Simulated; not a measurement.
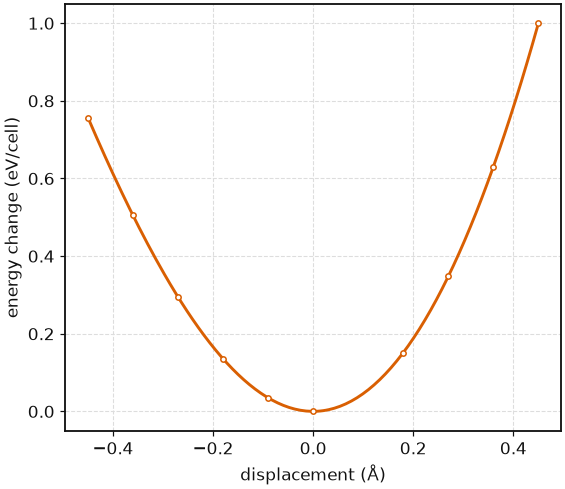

Plotted: energy change against displacement.

Method: one atom of a crystal moved along a line, all else fixed, by plane-wave density functional theory with PAW datasets, free energies less that of the undisturbed cell, pressure positive in compression; scalar-relativistic. Level: PBEsol, no spin polarisation.

Question: For which of these solids was it computed?
A. W, Im-3m (No. 229), 16.3 Å³/atom, direction [-0.57735, -0.57735, 0.57735], moved atom 1
B. Zr₃Si₂, P4/mbm (No. 127), 18.2 Å³/atom, direction [-0.95128, 0.30833, 0.0], moved atom 5
C. WSe₂, P6_3/mmc (No. 194), 20.3 Å³/atom, direction [0.70711, -0.70711, 0.0], moved atom 3

Answer: C, WSe₂: energy change from 0.0000 eV/cell to 0.9997 eV/cell. The others give: Zr₃Si₂, energy change from 0.00 eV/cell to 2.62 eV/cell; W, energy change from 0.0000 eV/cell to 0.3111 eV/cell.

For W, limits of the calculation: reference crystal is not relaxed.

For WSe₂, limits of the calculation: reference crystal is not relaxed.

Cost: 22 of the runs behind this (PBEsol single point; inputs of 6 to 10 atoms) took 5.9 to 81 s of wall time each (median 39 s), on 2 threads of Arm Neoverse V1 or Arm Neoverse V2. The hosts were shared with other jobs. The program was a development build.
